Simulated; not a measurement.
```xyz
2
Lattice="2.7735 0.0000 0.0000 0.0000 5.1010 0.0000 0.0000 0.0000 2.6462" Properties=species:S:1:pos:R:3 pbc="T T T"
Ge    1.3868    0.0000    0.0000
Ge    0.0000    2.5505    0.0000
```

Space group Cmmm; a cell that goes back to a database of computed crystals (as listed there, or changed since), not necessarily the ambient phase.

Theory: DFT r2SCAN, scalar-relativistic, plane waves, PAW.

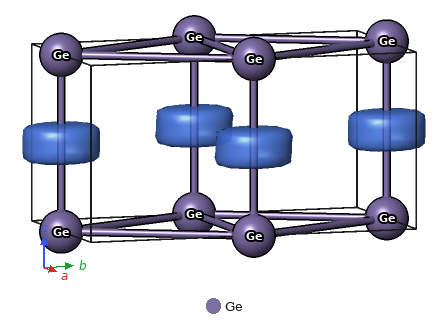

Ge. Isosurface of the ELF at 0.55 (blue), seen slightly off an axis. Core shells and regions of very low density are left out. Sticks mark near contacts.

Question: Describe the localisation domains.

Answer: The ELF exceeds this value in two regions between bonded Ge–Ge atoms, counted in one cell of 2 atoms. Regions shared between cells count once.

Values along some short contacts:
Ge–Ge (2.65 Å): the ELF peaks at about 0.70 between the atoms. Ge–Ge (2.77 Å): the ELF reaches about 0.50 near the midpoint.

Run time: the r2SCAN single point behind this (2 atoms in its input) took 52 s (wall time) on 2 threads of Arm Neoverse V1, with a peak memory of 0.94 GiB. The host was shared, and the program was a development build.
